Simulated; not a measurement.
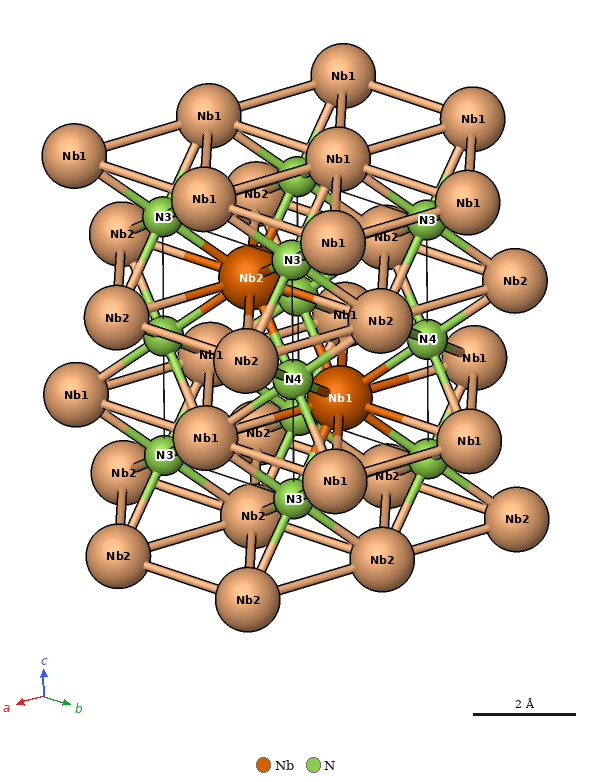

*The structure (ball-and-stick view of the cell of the calculation, seen at an oblique angle; neighbours outside the cell are drawn fainter; atoms are numbered from 1 in the order of the input).*

## Band-structure calculation, with input and output: NbN

System: NbN (P-1, 4 atoms in the cell).
Method: DFT, PBE, all-electron LAPW, scalar-relativistic, no spin polarisation.

The structure derives from an entry of the Crystallography Open Database. It belongs to a series of runs on one base structure; here: equal xy, yz and zx shear strains of -2 %. Figures and captions count atoms from 1; the log counts them from 0 in places.

Input:
```yaml
crystal:
  lattice:
    - [2.9670011375, -0.0296700114, -0.0296700114]
    - [-1.5091955524, 2.5843333638, -0.0108599779]
    - [-0.05538, -0.05538, 5.538]
  atoms:
    - { symbol: Nb, position: [0.3333333333, 0.6666666667, 0.25] }
    - { symbol: Nb, position: [0.6666666667, 0.3333333333, 0.75] }
    - { symbol: "N", position: [0.0, 0.0, 0.0] }
    - { symbol: "N", position: [0.0, 0.0, 0.5] }
kpoints:
  mp_grid: { grid: [14, 14, 7] }
  band_path:
    path:
      - [0.0, 0.0, 0.0]
      - [0.0, 0.0, 0.5]
      - [-0.5, 0.5, 0.0]
      - [0.0, 0.0, 0.0]
      - [0.0, -0.5, 0.0]
      - [-0.5, 0.0, 0.5]
      - [0.0, 0.0, 0.0]
      - [-0.5, 0.0, 0.0]
      - [0.0, -0.5, 0.5]
    npoints: 5
scf:
  occupations: { method: fermi_dirac, width: 0.05 }
hamiltonian:
  xc: pbe
  pseudopotentials: { kind: all_electron, lapw: { basis_error: 0.0005 } }
output:
  forces: true
  stress: true
  eigenvalues: true
```

Launched with:
```bash
dft run input.yaml --threads 1 --pin off --max-ram 4096MiB --backend cpu --events-out ev --progress --plain --runs-dir out
```

The program's output:
```
LAPW: plane waves up to 9.581 Å⁻¹, error target 5.0e-4 eV per atom; small_component_spin mean_spin; N in spheres of 0.985 Å, 7 of its electrons in bands, Dirac shells []; Nb in spheres of 1.177 Å, 31 of its electrons in bands, Dirac shells [] (how accurate: hamiltonian.pseudopotentials.lapw.basis_error, Limitations)
Engine: dft, x86_64-unknown-linux-gnu
Pseudopotentials: kind: all_electron
Pseudopotential: Nb, LAPW, valence charge 31, lapw/all_electron/scalar/gaussian/Nb, Koelling and Harmon's equation, gaussian nucleus
Pseudopotential: N, LAPW, valence charge 7, lapw/all_electron/scalar/gaussian/N, Koelling and Harmon's equation, gaussian nucleus
Functional definition: PBE
  parameter kappa = 0.804
  parameter beta = 0.06672455060314922
  exchange = pbe_x(kappa = kappa, mu = beta*pi^2/3)
  correlation = pbe_c(beta = beta)
Crystal: 4 atoms, lattice volume = 42.207 Å³
Basis set: ecut = 349.7121840661591 eV, 653 PW (Γ), FFT grids on a1+a2, −a1, a3, exchange–correlation at level 2
Bands: 46, of which v1, the nominal top of the filled ones, is band 38 counted from 1 (37 counted from 0)
Symmetry: 2 space group operations
Space group: P-1 (ITA 2), of the structure as read, at distance tolerance 3.5e-5 Å
k-points: 688 of 1372
Non-local potential: Nb, projectors of the file, none
Non-local potential: N, projectors of the file, none
Initial density: superposition of atomic densities (chi_scale 0.1, normalization cell, long waves kept (reshape's long-wave potential 0.00 eV rms))
Initial wavefunctions: plane waves of lowest kinetic energy (no species holds an atomic orbital)
Functional: x = pbe(κ = 0.804, μ = 0.2195149727645171), c = pbe(β = 0.06672455060314922)
iter 1 solved again at ethr=1.84e-2 eV; its pass at ethr=1.00e-1 eV (dr2=1.40e1 eV) is discarded
SCF iter   1: F=—  HF=-210882.418416 eV  |F-HF|=—  |Δ(HF+E_count)|=         —  Δρ=1.66e-1  dr2=1.40e1  ethr=1.84e-2  ⟨swp⟩=2.0  Hψ=209183  notcnv=0
preconditioner: auto → Kerker (q_TF=auto, 3.009 Å⁻¹)  [metal: Δε(μ)=0.010 eV  Ē_g=20.195 eV  σ=0.050 eV  W_gap=0.05  n_scr=22 (ndim 8)  ℏωp=32.3 eV  f_vac=0.000  D(μ)=0.71/eV (n_scr^D=2)]
iter 2 solved again at ethr=4.52e-4 eV; its pass at ethr=1.84e-2 eV (dr2=3.43e-1 eV) is discarded
SCF iter   2: F=—  HF=-210876.378386 eV  |F-HF|=—  |Δ(HF+E_count)|=    6.04e0  Δρ=3.09e-2  dr2=3.43e-1  ethr=4.52e-4  ⟨swp⟩=2.0  Hψ=158244  notcnv=0
SCF iter   3: F=—  HF=-210876.260185 eV  |F-HF|=—  |Δ(HF+E_count)|=         —  Δρ=4.16e-2  dr2=9.73e-1  ethr=4.51e-4  ⟨swp⟩=3.0  Hψ=104275  notcnv=0
the basis was enlarged: its passes take 756.0 KiB over the memory plan, 1 of 1 planned eigensolver slots
SCF iter   4: F=—  HF=-210876.139542 eV  |F-HF|=—  |Δ(HF+E_count)|=   1.21e-1  Δρ=7.13e-3  dr2=1.39e-2  ethr=4.51e-4  ⟨swp⟩=2.0  Hψ=96389  notcnv=0
SCF iter   5: F=—  HF=-210876.137652 eV  |F-HF|=—  |Δ(HF+E_count)|=   1.89e-3  Δρ=2.82e-3  dr2=4.11e-3  ethr=1.83e-5  ⟨swp⟩=2.0  Hψ=96549  notcnv=0
SCF iter   6: F=—  HF=-210876.136174 eV  |F-HF|=—  |Δ(HF+E_count)|=   1.48e-3  Δρ=1.04e-3  dr2=6.01e-4  ethr=5.41e-6  ⟨swp⟩=2.0  Hψ=96438  notcnv=0
SCF iter   7: F=—  HF=-210876.136095 eV  |F-HF|=—  |Δ(HF+E_count)|=   7.86e-5  Δρ=2.86e-4  dr2=2.96e-5  ethr=7.91e-7  ⟨swp⟩=2.0  Hψ=96437  notcnv=0
SCF iter   8: F=—  HF=-210876.136094 eV  |F-HF|=—  |Δ(HF+E_count)|=   1.00e-6  Δρ=6.37e-5  dr2=1.74e-6  ethr=3.90e-8  ⟨swp⟩=2.0  Hψ=96437  notcnv=0
SCF iter   9: F=—  HF=-210876.136094 eV  |F-HF|=—  |Δ(HF+E_count)|=   2.03e-7  Δρ=4.17e-5  dr2=1.07e-6  ethr=2.30e-9  ⟨swp⟩=2.3  Hψ=96671  notcnv=0
SCF iter  10: F=-210876.136094 eV  HF=-210876.136094 eV  |F-HF|=1.85e-8  |Δ(HF+E_count)|=   4.09e-7  Δρ=1.06e-5  dr2=5.05e-8  ethr=1.40e-9  ⟨swp⟩=2.0  Hψ=96439  notcnv=0
SCF 1 converged in 10 iterations: F = -210876.136094 eV  dr2 = 5.05e-8
```

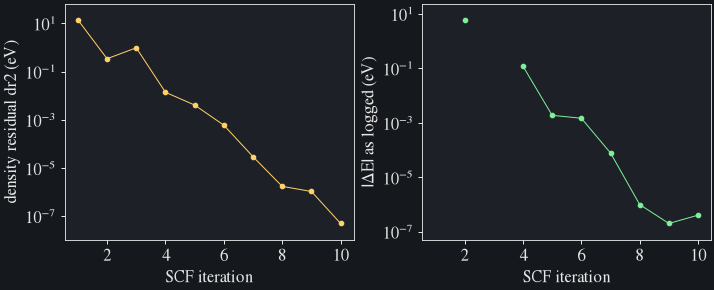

*Convergence of the self-consistent field: density residual dr2 and size of the energy change against the SCF iteration.*

The residual comes down, with one marked jump up, by a factor of about 3, at step 3.

```
NSCF: frozen V_eff on 41 k-points
SCF converged after 10 iterations
Free energy (F): -210876.136094 eV
Harris-Foulkes:  -210876.136094 eV  (|F-HF|=1.85e-8)
Internal energy: -210876.129845 eV  (E = F + TS)
E sigma→0 (E₀):  -210876.132969 eV
Entropy (-TS):   -0.006249 eV (-1.562 meV/atom)
Fermi energy:    22.232549 eV
--- Per-component energies (eV) ---
  E_band       = -10324.220716
  E_kinetic    = 218062.188231
  E_xc         = -6858.104476
  E_electrostatic = -422080.213600  (all electrons and nuclei)
  E_smearing   = -0.006249  (= −TS)
  E_closure    = 0.000000  (closes the sum)
  E_atoms      = -210834.581276  (free atoms, spherical and without spin; not in F)
  Σ components = -210876.136094   (vs F -210876.136094, Δ=0.00e0)
  Basis errors (estimates in eV, not in F): energy 2.0e-4 per atom: plane waves 1.8e-4 (9.6e-5 summed), levels above the bands 1.5e-35, relativity 5.3e-8, radial functions 2.4e-5, core shells 7.3e-12; eigenvalues (radial functions only) 1.1e-6; not estimated: angular momenta, meshes, grids; target (lapw.basis_error) 5.0e-4; muffin-tin radii N 0.985 Å, Nb 1.177 Å
--- Forces (eV/Å), atoms counted from 1 ---
  atom   1  Nb    -0.07048903    -0.00153179    -0.01810264
  atom   2  Nb     0.07048903     0.00153179     0.01810264
  atom   3  N      0.00000000     0.00000000     0.00000000
  atom   4  N      0.00000000     0.00000000     0.00000000
  max |Σ_I F_I| component: 0.00e0 eV/Å
--- Stress (GPa, compression-positive) ---
        5.916802       4.273182       4.273302
        4.273182       5.919124       4.267321
        4.273302       4.267321       5.749585
  P = ⅓ Tr σ = 5.8618 GPa (58.618 kbar)
--- Band table (eV; the first three rows and the last of 688) ---
  k-point 0: bands = ["-414.0985", "-414.0985", "-355.5931", "-355.5920", "-321.9931", "-321.9931", "-321.9779", "-321.9779", "-321.9718", "-321.9718", "-171.5857", "-171.5857", "-171.5828", "-171.5828", "-171.5572", "-171.5572", "-171.5544", "-171.5544", "-171.5526", "-171.5526", "-33.8320", "-33.7510", "-10.5605", "-9.7278", "-9.3785", "-9.3401", "-9.3354", "-9.2982", "4.7700", "7.2925", "13.3901", "16.8717", "17.0987", "18.0581", "18.1349", "19.3015", "19.4467", "20.9648", "21.3188", "22.4820", "22.5967", "22.8465", "24.7619", "25.5988", "25.7913", "26.9500"]
  k-point 1: bands = ["-414.0985", "-414.0985", "-355.5931", "-355.5920", "-321.9931", "-321.9931", "-321.9779", "-321.9779", "-321.9718", "-321.9718", "-171.5857", "-171.5857", "-171.5828", "-171.5828", "-171.5572", "-171.5572", "-171.5544", "-171.5544", "-171.5526", "-171.5526", "-33.8280", "-33.7551", "-10.5220", "-9.7721", "-9.3768", "-9.3424", "-9.3332", "-9.2999", "4.8752", "7.1302", "13.6091", "16.8944", "17.1164", "17.9267", "18.0240", "18.2857", "20.3611", "21.2029", "21.5310", "22.5917", "22.7031", "22.8315", "24.9154", "25.4305", "25.6320", "26.6869"]
  k-point 2: bands = ["-414.0985", "-414.0985", "-355.5931", "-355.5920", "-321.9931", "-321.9931", "-321.9779", "-321.9779", "-321.9718", "-321.9718", "-171.5857", "-171.5857", "-171.5828", "-171.5828", "-171.5572", "-171.5572", "-171.5544", "-171.5544", "-171.5526", "-171.5526", "-33.8169", "-33.7664", "-10.4129", "-9.8945", "-9.3720", "-9.3476", "-9.3281", "-9.3047", "5.1759", "6.7114", "14.2038", "16.9699", "17.1439", "17.1966", "17.6421", "17.7768", "21.2015", "21.7848", "22.0526", "22.6647", "22.8941", "23.0044", "25.0383", "25.2197", "25.3648", "26.0443"]
  k-point 687: bands = ["-414.0985", "-414.0985", "-355.5931", "-355.5920", "-321.9931", "-321.9931", "-321.9779", "-321.9779", "-321.9718", "-321.9718", "-171.5857", "-171.5857", "-171.5828", "-171.5828", "-171.5572", "-171.5572", "-171.5544", "-171.5544", "-171.5526", "-171.5526", "-33.6526", "-33.6462", "-10.5040", "-10.4644", "-9.8748", "-9.8189", "-9.5586", "-9.5288", "6.3878", "6.4755", "14.8794", "15.0826", "15.4123", "15.9300", "16.9352", "17.4883", "20.4646", "21.1919", "24.8822", "25.1635", "25.3803", "25.5534", "25.6358", "26.2271", "26.8773", "27.4382"]
```

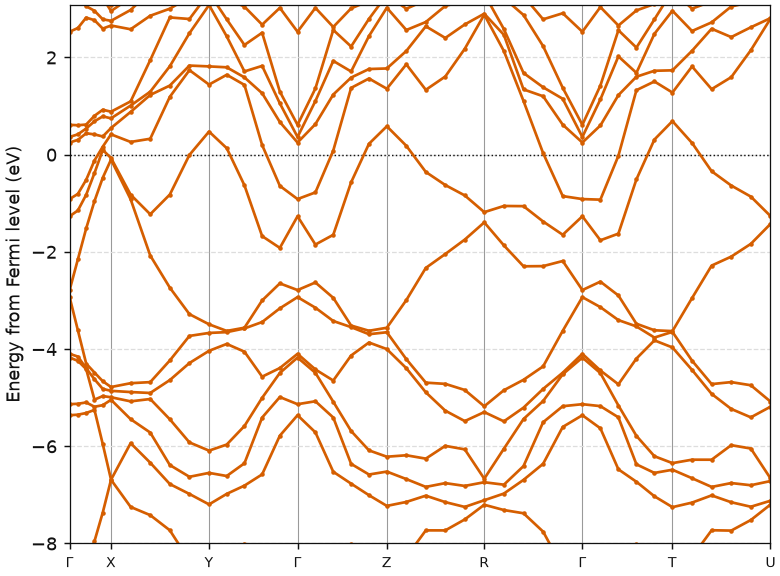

*Band structure along Γ–X–Y–Γ–Z–R–Γ–T–U, with energies from the Fermi level.*

Bands cross the Fermi level: a metal at this level of theory.

Key numbers:

| quantity | value |
| --- | --- |
| outcome | converged |
| space group (tolerance 0.01 Å) | P-1 (2) |
| electrons in bands (core shells apart) | 76 |
| free energy | −210876.1361 eV |
| Fermi energy | 22.233 eV |
| pressure | 5.86 GPa |
| electronic character | metal |
| largest force (length of the vector) | 0.073 eV/Å |
| hardware | 1 thread of Intel Xeon (Sapphire Rapids), 64 GiB of memory available, shared host |
| wall time | 5.8 min |
| peak memory | 3.7 GiB |

Remarks:

The cell is under a pressure of 5.9 GPa at this level, so it is not at its equilibrium volume.
